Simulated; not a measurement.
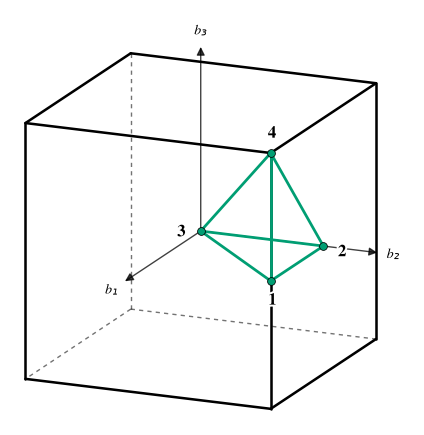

For SrTl, a calculation's input that goes back to an entry of the Crystallography Open Database (an earlier step may have relaxed or displaced it): the first Brillouin zone of a simple cubic lattice (cP; extended symbol cP2) is drawn with its special points numbered. Symmetry computed with spglib at a tolerance of 0.002 Å; standard conventional cell.

a = 4.032 Å, b = 4.032 Å, c = 4.032 Å, α = 90.00°, β = 90.00°, γ = 90.00°.

Labels and path follow the convention of Hinuma et al. (2017), as computed by seekpath; the arrows show the directions of the reciprocal primitive vectors b₁, b₂, b₃, in which coordinates are given.

Give the label and coordinates of each numbered point.

Answer.
```
no.  label      coordinates
  1      M    (1/2, 1/2, 0)
  2      X      (0, 1/2, 0)
  3      Γ        (0, 0, 0)
  4      R  (1/2, 1/2, 1/2)
```

The PBE single point behind this (16 atoms in its input) took 2.4 s of wall time on 4 threads of Arm Neoverse N1. The host was shared, and the program was a development build.
